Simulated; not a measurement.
Start from this file.

```xyz
4
Lattice="2.7738 0.0000 0.0000 0.0000 2.7738 0.0000 0.0000 0.0000 7.4400" Properties=species:S:1:pos:R:3 pbc="T T T"
Al    0.0000    0.0000    3.7200
Al    1.3869    1.3869    1.6641
Al    1.3869    1.3869    5.7760
Cu    0.0000    0.0000    0.0000
```

Characterise the structure given above.

Answer. The structure is one of Al$_{3}$Cu. Space group: P4/mmm (No. 123). Lattice: primitive tetragonal. One cell contains 3 Al, 1 Cu, 4 atoms in all. The neighbours of Cu are eight Al and four Cu in a distorted cuboctahedral arrangement (2.57 Å to Al, 2.77 Å to Cu). Al takes two kinds of site: 1b with twelve Al in a cuboctahedral arrangement at 2.77 to 2.84 Å; 2h with eight Al and four Cu in a distorted cuboctahedral arrangement (2.77 to 2.84 Å to Al, 2.57 Å to Cu). The bonds build a three-dimensional framework.

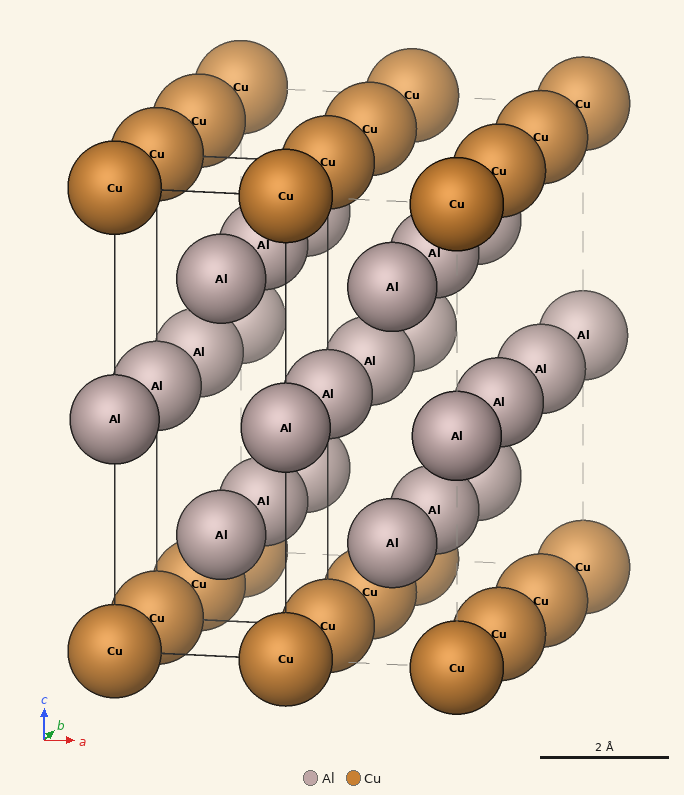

Drawn in the spheres-only manner and seen slightly off an axis. The structure is repeated 2×3×1 times; solid lines mark one conventional unit cell. Colours: aluminium light grey, copper orange.

The model was built from a structure listed in the Materials Project. Later steps of the study changed the cell or its atoms. The atoms were relaxed in a fixed cell with DFT r2SCAN, scalar-relativistic, plane waves, PAW.

Run time: the r2SCAN relaxation behind this (4 atoms in its input) took 2.7 min of wall time on one thread of AMD EPYC (Zen 3), with a peak memory of 0.75 GiB. Command: `dft run input.yaml --threads 1 --pin off --max-ram 2560MiB --backend cpu --events-out ev --progress --plain --runs-dir out`. The host was shared with other jobs. The program was a development build.
